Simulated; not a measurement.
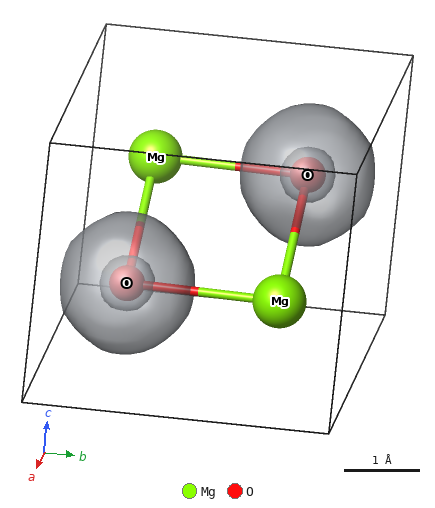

Figure. MgO. Isosurface of the ELF at 0.7 (grey), seen at an oblique angle. Only the valence region is drawn (cores and ρ < 0.01 e/Å³ removed). Sticks mark near contacts.

Space group P2₁/m; a cell that goes back to a database of computed crystals (as listed there, or changed since), not necessarily the ambient phase; not relaxed (largest force 0.3 eV/Å); PAW files of the earlier set (soft_1).

Method: DFT PBE, scalar-relativistic, plane waves, PAW.

Core electrons are frozen (PAW), and the valence fields are smoothed inside the atomic spheres.

```xyz
4
Lattice="-3.5213 0.0000 0.0000 0.0000 0.0000 4.2394 1.7607 3.0495 0.0000" Properties=species:S:1:pos:R:3 pbc="T T T"
Mg   -1.8020    1.0165    3.1795
Mg    0.0413    2.0330    1.0598
O    -1.7311    1.0165    1.0598
O    -0.0296    2.0330    3.1795
```

> Identify the bonds, lone pairs and shells in this picture.

The surface consists of two regions wrapped around O (the valence shell of each), counted in one cell of 4 atoms. Regions shared between cells count once.

Values along some short contacts:
Mg–O (2.02 Å): the ELF peaks at about 0.85 in the valence shell of O, 0.7 Å from its nucleus, and is about 0.35 at the midpoint: a closed-shell, largely ionic contact. Mg–O (2.12 Å): the ELF peaks at about 0.85 in the valence shell of O, 0.7 Å from its nucleus, and is about 0.35 at the midpoint; a largely ionic contact.

The PBE single point behind this (4 atoms in its input) took 27 s (wall time) on one thread of Arm Neoverse N1, with a peak memory of 0.39 GiB. Launch command: `dft run input.yaml --threads 1 --pin off --max-ram 2048MiB --backend cpu --events-out ev --progress --plain --runs-dir out`. The host was shared, so the time is rough. The program was a development build.
